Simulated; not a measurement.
Geometry relaxation of Al$_{4}$Ni$_{4}$H (part 3 of 3)

The same run, continued: Al$_{4}$Ni$_{4}$H (slab, 9 atoms in the cell); DFT r2SCAN, scalar-relativistic, plane waves, PAW, no spin polarisation; cutoff 500 eV, 10×7×1 k-mesh, Gaussian smearing of 0.1 eV. The structure derives from an entry of the Crystallography Open Database. The input holds or restrains some coordinates.

Geometry of the input (Å; fractional positions):
```
2.8632  0.0000  0.0000
0.0000  4.0491  0.0000
0.0000  0.0000  25.0737
Al 0.0000  0.5000  0.3390
Ni 0.5000  0.0000  0.3390
Al 0.0000  0.0000  0.4197
Ni 0.5000  0.5000  0.4197
Al 0.0000  0.5000  0.5003
Ni 0.5000  0.0000  0.4991
Al 0.0000  0.0000  0.5834
Ni 0.5000  0.5000  0.5762
H  0.5000  0.1667  0.6073
```

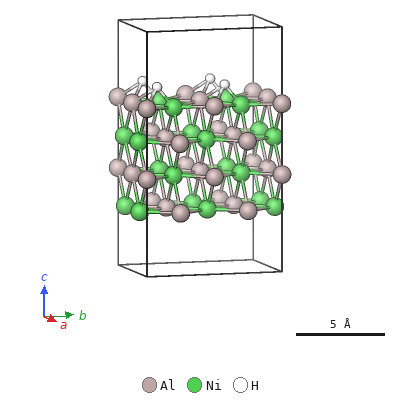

The geometry at step 4 of the log (ball-and-stick view of the 2 × 2 repeat of the cell, with the vacuum cut short, seen slightly off an axis).

### Output, continued
```
SCF iter   1: F=—  HF=-25561.728111 eV  |F-HF|=—  |Δ(HF+E_count)|=         —  Δρ=3.06e-6  dr2=2.22e-8  dr2_τ=2.06e-10  ethr=2.61e-11  p=0.028 e·Å  D=1.75e-2 V/Å  ΔV_dip=-0.44 eV  dr2_dipole=4.90e-10  V_vac-E_F(+/−)=4.54/4.98 eV  ⟨swp⟩=1.0  Hψ=3457  notcnv=0
efield: sawtooth ramp at fractional position 0.9232 (kept from the solve that this one continues, or follows in the run), width 0.1000; the density the first Hamiltonian is built on has a dipole p = 0.028 e·Å; the dipole correction subtracts the counter field D = 1.75e-2 V/Å, which shifts the + side's vacuum level by -0.44 eV against the − side's; the planar-averaged density in the ramp window peaks in size at 2.5e-6 e/Å³
preconditioner: auto → LDOS  [metal: Δε(μ)=0.057 eV  Ē_g=6.660 eV  σ=0.100 eV  W_gap=0.31  n_scr=48 (ndim 8)  ℏωp=15.9 eV  f_vac=0.600  D(μ)=3.80/eV (n_scr^D=12)  β→1.0]
SCF iter   2: F=-25561.728111 eV  HF=-25561.728111 eV  |F-HF|=1.55e-8  |Δ(HF+E_count)|=   1.23e-8  Δρ=3.50e-6  dr2=2.20e-8  dr2_τ=1.07e-10  ethr=2.61e-11  p=0.028 e·Å  D=1.75e-2 V/Å  ΔV_dip=-0.44 eV  dr2_dipole=8.31e-11  V_vac-E_F(+/−)=4.54/4.98 eV  ⟨swp⟩=12.1  Hψ=10317  notcnv=0
SCF 7 converged in 2 iterations: F = -25561.728111 eV  dr2 = 2.20e-8
WARN: The output density's exchange-correlation potential varies sharply where the density is thin. Do not read a vacuum level from v_tot or v_xc, or from such a field of the output density. On a cell that repeats whose density bears no net charge and no dipole along the vacuum's axis use v_es (v_loc + v_h of the components); under efield.dipole_correction with no amplitude use v_es + v_field, which holds any external_charges[].barrier, or the levels of the report's work_function block, which leave it out; under a non-zero efield.amplitude the vacuum is tilted and has no level; on a cell that repeats and bears such a dipole with no correction it is tilted too, and efield.dipole_correction with no amplitude gives each side of its ramp a level where efield: is served; in a cell that repeats whose density bears a net charge (total_charge, or a fill off its count) it is curved and has none; of a slab under crystal.periodic whose density bears no net charge use v_es, which has a level on each side, short of where the two are joined; of another it falls or rises all the way out and has none; of a slab beside external_charges read slab_vacuum_level instead, which it has where they leave it neutral. The grid or the basis barely resolves most such structure, and the values can differ between equally converged runs; as a rule a tighter scf.convergence.dr2_threshold does not remove it. Where the density itself ripples (under the LDA too) a higher basis.ecutwfc lessens it. The files hold the spikes' plane waves up to the density's cutoff. Files: v_tot_of_output_density and the like, and their columns of v_z.tsv (output.write_potential); v_xc_of_output_density and the like, and their columns of v_comp_z.tsv (output.write_potential_components). Measured: with its Gaussian average of σ = 0.25 Å subtracted twice, the exchange-correlation potential is over 0.1 eV at 8193 of the grid points where the equally averaged density (valence and model cores) is under 1e-3 e/Å³, and 0.744 eV at the most among them, at an averaged density of 8.1e-9 e/Å³. The input density's (outcome.potential() and, of a run that writes arrays, v_tot and v_xc) is over 0.1 eV, so measured, at 126 points of its own thin density, 0.295 eV at the most. See output.write_potential in the manual, Limitations
SCF converged after 2 iterations
Free energy (F): -25561.728111 eV
Harris-Foulkes:  -25561.728111 eV  (|F-HF|=1.55e-8)
Internal energy: -25561.709127 eV  (E = F + TS)
E sigma→0 (E₀):  -25561.718619 eV
Entropy (-TS):   -0.018984 eV (-2.109 meV/atom)
Fermi energy:    1.469233 eV
Dipole field:    D = 0.017487 V/Å  (p = 0.028091 e·Å, saw-weighted, corrected)
Work function:   Φ+ = 4.5391 eV   Φ− = 4.9775 eV
Levels:          The Fermi level and band energies are counted from a zero that moves with the ramp; work functions are not
--- Per-component energies (eV) ---
  E_band       = -2480.386671
  E_kinetic    = 1251.664560
  E_local      = -127718.853497  (includes V_loc(G=0)·N_el)
  E_nonlocal   = 2609.447729
  E_hartree    = 62114.015902
  E_xc         = -473.596065
  E_vxc        = -611.255734  (∫ρ·V_xc dr)
  E_paw        = -8483.162903  (= ΣΔE_a)
  E_vpaw       = -2282.079214  (= ΣTr[D̂ρ^β])
  E_aug_tail   = 0.000507  (compensation charges beyond the density's cutoff)
  E_vtau       = 42.224457  (kinetic-family band-sum trace: ∫τ·v_τ [+ j·A + Jᵃ·Aᵃ] dr)
  E_efield     = 0.000246  (sawtooth field / dipole correction)
  E_vefield    = 0.442335  (∫n·V_field dr)
  E_ewald      = 45140.215102
  E_core_change = -1.440707  (= ΣΔE_core)
  E_smearing   = -0.018984  (= −TS)
  E_closure    = -0.000000  (closes the sum)
  Σ components = -25561.728111   (vs F -25561.728111, Δ=0.00e0)
--- Forces (eV/Å), atoms counted from 1 ---
  atom   1  Al     0.00000000    -0.01223900    -0.50669843
  atom   2  Ni     0.00000000     0.01004842     0.70222852
  atom   3  Al     0.00000000    -0.05964725    -0.46970589
  atom   4  Ni     0.00000000     0.04818542     0.26449108
  atom   5  Al     0.00000000    -0.00068391    -0.00126591
  atom   6  Ni     0.00000000     0.00747727    -0.00008118
  atom   7  Al     0.00000000    -0.00306407     0.00596689
  atom   8  Ni     0.00000000     0.01103687     0.01091192
  atom   9  H      0.00000000    -0.00109007    -0.00586791
  max |Σ_I F_I| component: 2.37e-5 eV/Å
--- Band table (eV; the first three rows and the last of 24) ---
  k-point 0: bands = ["-105.5947", "-105.5722", "-105.4929", "-105.0796", "-64.7353", "-64.5291", "-64.4945", "-64.4857", "-64.4412", "-64.4391", "-64.4268", "-64.4105", "-64.3814", "-64.1286", "-63.9998", "-63.8960", "-9.9755", "-8.7047", "-6.8998", "-4.8525", "-3.2624", "-2.2587", "-2.1350", "-1.9605", "-1.8651", "-1.7249", "-1.6456", "-1.4340", "-0.8522", "-0.7409", "-0.6877", "-0.6847", "-0.5175", "-0.4217", "-0.3273", "-0.2944", "-0.2919", "-0.1713", "0.0156", "0.1751", "0.2749", "0.3454", "1.4841", "3.2771", "3.7019", "4.3859", "4.7812", "5.4343", "5.5736", "5.8323", "6.4684", "6.6249"]
  k-point 1: bands = ["-105.5947", "-105.5722", "-105.4929", "-105.0796", "-64.7353", "-64.5291", "-64.4946", "-64.4857", "-64.4413", "-64.4392", "-64.4268", "-64.4105", "-64.3814", "-64.1287", "-63.9999", "-63.8960", "-9.7777", "-8.5183", "-6.7430", "-4.7950", "-3.7502", "-2.8595", "-2.6375", "-2.0979", "-1.7740", "-1.5387", "-1.4796", "-1.2027", "-0.9188", "-0.7734", "-0.7162", "-0.7076", "-0.5381", "-0.4136", "-0.3997", "-0.3491", "-0.2874", "-0.1541", "0.0117", "0.0155", "0.2859", "0.5493", "1.0714", "2.2527", "4.1857", "4.5808", "5.1488", "5.7695", "5.9747", "6.3204", "6.6740", "6.7862"]
  k-point 2: bands = ["-105.5946", "-105.5722", "-105.4929", "-105.0796", "-64.7355", "-64.5292", "-64.4950", "-64.4857", "-64.4413", "-64.4392", "-64.4268", "-64.4105", "-64.3813", "-64.1288", "-63.9999", "-63.8960", "-9.1928", "-7.9780", "-6.3357", "-5.4190", "-4.4026", "-3.9401", "-2.8001", "-2.4932", "-1.7415", "-1.4518", "-1.2520", "-1.1084", "-1.0093", "-0.8281", "-0.7824", "-0.7644", "-0.6000", "-0.5669", "-0.4315", "-0.4206", "-0.2729", "-0.2597", "-0.1169", "0.0181", "0.3077", "0.6585", "1.2484", "1.3976", "2.7852", "4.6921", "5.3567", "6.4742", "7.1535", "7.2670", "7.3271", "7.9338"]
  k-point 23: bands = ["-105.5930", "-105.5706", "-105.4913", "-105.0780", "-64.7333", "-64.5269", "-64.5117", "-64.4928", "-64.4665", "-64.4369", "-64.4367", "-64.4244", "-64.3791", "-64.1265", "-64.0252", "-63.8938", "-4.6173", "-4.5815", "-4.1212", "-3.7762", "-3.5501", "-3.4508", "-2.7989", "-2.2662", "-1.9647", "-1.7204", "-1.6089", "-1.3210", "-1.1075", "-0.9324", "-0.8825", "-0.7356", "-0.6478", "-0.5675", "-0.4402", "-0.2548", "-0.2168", "0.1025", "0.2660", "0.3415", "0.6026", "0.6222", "0.8639", "1.0218", "1.8574", "3.4332", "3.6289", "4.1746", "4.2402", "5.2971", "5.6148", "5.7722"]
--- Relaxed structure (6 steps of the walk, 5 accepted, 0 SCFs on fresh bases) ---
  F+E_penalty+E_count = -25561.72811129 eV   max|allowed force component| = 1.106e-2 eV/Å
  atoms:
    - { symbol: Al, position: [0.0, 0.5, 0.33900098959999997] }
    - { symbol: Ni, position: [0.5, 0.0, 0.33900098959999997] }
    - { symbol: Al, position: [0.0, 0.0, 0.41974535029999993] }
    - { symbol: Ni, position: [0.5, 0.5, 0.41974535029999993] }
    - { symbol: Al, position: [0.0, 0.4888169808072964, 0.49977839953465797] }
    - { symbol: Ni, position: [0.5, -0.014570828905580865, 0.5005678268232886] }
    - { symbol: Al, position: [0.0, 0.0048490083312391135, 0.5829874830868567] }
    - { symbol: Ni, position: [0.5, 0.5013706304083229, 0.5775002533314952] }
    - { symbol: H, position: [0.5, 0.2526301881977992, 0.6248682347309116] }
```

### Trajectory as extended XYZ (Å, eV, eV/Å), 6 frames, from step=1 to step=6
```
9
Lattice="2.8632 0.0000 0.0000 0.0000 4.0491 0.0000 0.0000 0.0000 25.0737" Properties=species:S:1:pos:R:3:forces:R:3 step=1 energy=-25561.30006
Al    0.0000    2.0246    8.5000    0.0000  -0.0052  -0.5288
Ni    1.4316    0.0000    8.5000    0.0000   0.0048   0.7451
Al    0.0000    0.0000   10.5246    0.0000   0.0047  -0.5626
Ni    1.4316    2.0246   10.5246    0.0000   0.0527   0.2614
Al    0.0000    2.0246   12.5447    0.0000   0.0046  -0.2018
Ni    1.4316    0.0000   12.5142    0.0000  -0.1282  -0.1426
Al    0.0000    0.0000   14.6284    0.0000  -0.8488  -1.1010
Ni    1.4316    2.0246   14.4477    0.0000   0.0382   0.0468
H     1.4316    0.6749   15.2284    0.0000   0.8774   1.4843
9
Lattice="2.8632 0.0000 0.0000 0.0000 4.0491 0.0000 0.0000 0.0000 25.0737" Properties=species:S:1:pos:R:3:forces:R:3 step=2 energy=-25561.57772
Al    0.0000    2.0246    8.5000    0.0000  -0.0079  -0.5279
Ni    1.4316    0.0000    8.5000    0.0000   0.0066   0.7413
Al    0.0000    0.0000   10.5246    0.0000  -0.0151  -0.5917
Ni    1.4316    2.0246   10.5246    0.0000   0.0608   0.2693
Al    0.0000    2.0103   12.5450    0.0000  -0.0124  -0.1100
Ni    1.4316   -0.0171   12.5062    0.0000  -0.1058   0.0446
Al    0.0000   -0.0098   14.6187    0.0000  -0.3724  -0.6544
Ni    1.4316    2.0141   14.4655    0.0000  -0.0681   0.0326
H     1.4316    0.7467   15.4113    0.0000   0.5140   0.7947
9
Lattice="2.8632 0.0000 0.0000 0.0000 4.0491 0.0000 0.0000 0.0000 25.0737" Properties=species:S:1:pos:R:3:forces:R:3 step=3 energy=-25561.69165
Al    0.0000    2.0246    8.5000    0.0000  -0.0133  -0.5138
Ni    1.4316    0.0000    8.5000    0.0000   0.0160   0.7274
Al    0.0000    0.0000   10.5246    0.0000  -0.0920  -0.4884
Ni    1.4316    2.0246   10.5246    0.0000   0.0424   0.3156
Al    0.0000    1.9500   12.5487    0.0000   0.1940  -0.0950
Ni    1.4316   -0.0754   12.5430    0.0000  -0.0629  -0.1101
Al    0.0000    0.0401   14.5869    0.0000  -0.4126   0.0064
Ni    1.4316    2.0237   14.4946    0.0000   0.0312  -0.0155
H     1.4316    0.8590   15.5767    0.0000   0.2974   0.1726
9
Lattice="2.8632 0.0000 0.0000 0.0000 4.0491 0.0000 0.0000 0.0000 25.0737" Properties=species:S:1:pos:R:3:forces:R:3 step=4 energy=-25561.72213
Al    0.0000    2.0246    8.5000    0.0000  -0.0132  -0.5073
Ni    1.4316    0.0000    8.5000    0.0000   0.0113   0.7000
Al    0.0000    0.0000   10.5246    0.0000  -0.0626  -0.4921
Ni    1.4316    2.0246   10.5246    0.0000   0.0485   0.2503
Al    0.0000    1.9781   12.5297    0.0000  -0.0684  -0.1282
Ni    1.4316   -0.0669   12.5457    0.0000   0.0623   0.0362
Al    0.0000   -0.0063   14.6216    0.0000   0.1600  -0.0459
Ni    1.4316    2.0233   14.4508    0.0000  -0.1372   0.2706
H     1.4316    1.0374   15.6673    0.0000  -0.0003  -0.0832
9
Lattice="2.8632 0.0000 0.0000 0.0000 4.0491 0.0000 0.0000 0.0000 25.0737" Properties=species:S:1:pos:R:3:forces:R:3 step=5 energy=-25561.71994 accepted=F
Al    0.0000    2.0246    8.5000    0.0000  -0.0113  -0.5030
Ni    1.4316    0.0000    8.5000    0.0000   0.0081   0.7048
Al    0.0000    0.0000   10.5246    0.0000  -0.0533  -0.4438
Ni    1.4316    2.0246   10.5246    0.0000   0.0471   0.2878
Al    0.0000    1.9825   12.5371    0.0000   0.0253   0.0771
Ni    1.4316   -0.0511   12.5549    0.0000  -0.0470  -0.0123
Al    0.0000    0.0201   14.6196    0.0000  -0.0527   0.0281
Ni    1.4316    2.0224   14.5129    0.0000   0.2617  -0.3953
H     1.4316    1.0288   15.6638    0.0000  -0.1778   0.2557
9
Lattice="2.8632 0.0000 0.0000 0.0000 4.0491 0.0000 0.0000 0.0000 25.0737" Properties=species:S:1:pos:R:3:forces:R:3 step=6 energy=-25561.72811
Al    0.0000    2.0246    8.5000    0.0000  -0.0122  -0.5067
Ni    1.4316    0.0000    8.5000    0.0000   0.0100   0.7022
Al    0.0000    0.0000   10.5246    0.0000  -0.0597  -0.4697
Ni    1.4316    2.0246   10.5246    0.0000   0.0482   0.2645
Al    0.0000    1.9793   12.5313    0.0000  -0.0007  -0.0013
Ni    1.4316   -0.0590   12.5511    0.0000   0.0074   0.0000
Al    0.0000    0.0196   14.6176    0.0000  -0.0031   0.0060
Ni    1.4316    2.0301   14.4801    0.0000   0.0111   0.0108
H     1.4316    1.0229   15.6677    0.0000  -0.0011  -0.0059
```

### Key numbers

```csv
quantity,value
outcome,converged under the restraints of the input
electrons treated,85
free energy,−25561.7281 eV
"work function, top face",4.54 eV
"work function, bottom face",4.98 eV
Fermi energy,1.469 eV
gap on the k-point mesh,none (metallic)
final volume,290.69 Å³
work function (upper face),4.54 eV
"largest force (length of the vector) at the end, held atoms and coordinates included",0.702 eV/Å
hardware,"2 threads of Arm Neoverse V1, 24 GiB of memory available, shared host"
wall time,6.3 min (CPU time 13 min)
peak memory,1.2 GiB
```

### Remarks

The program warns: the exchange-correlation potential is rough where the density is thin. The run has no spin polarisation, so a magnetic state may lie lower.
